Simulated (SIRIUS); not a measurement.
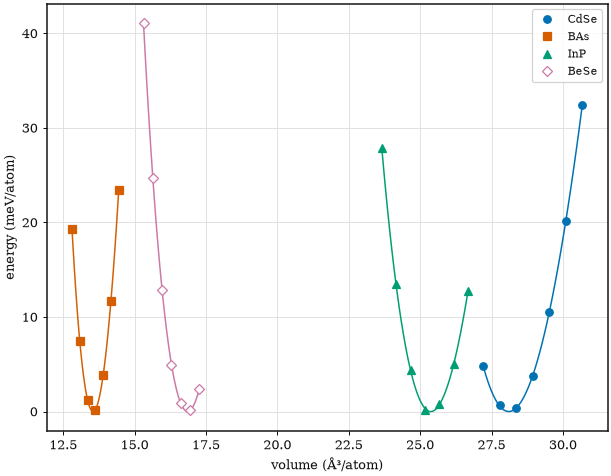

The picture above shows the energy against volume, with one curve for each compound, for BAs, BeSe, CdSe and InP (all in space group F-43m (No. 216)).

Method: all-electron LAPW DFT, no spin polarisation; energies at scaled volumes of the given cell, shape and fractions fixed, counted from the fit's minimum, third-order Birch-Murnaghan fit (SIRIUS 7.12.0). Level: PBEsol.

occupations Fermi–Dirac; smearing width 0.05 eV; potentials all electron FP LAPW.

Settings that differ: CdSe: k mesh 8×8×8; BAs: k mesh 10×10×10; InP: k mesh 8×8×8; BeSe: k mesh 9×9×9.

**Order the curves by fitted equilibrium volume, smallest first.**

BAs 13.547, BeSe 16.857, InP 25.372, CdSe 28.104 Å³/atom.

**Order the curves by fitted bulk modulus, smallest first.**

CdSe 51.2, InP 67.2, BeSe 79.6, BAs 140.3 GPa.

Run times: 4 timed runs behind this (PBEsol equation of state; inputs of 2 atoms) took 3.9 to 7.3 min of wall time each, on one thread of Arm Neoverse V1 or Arm Neoverse V2. The hosts were shared, so the times are rough.
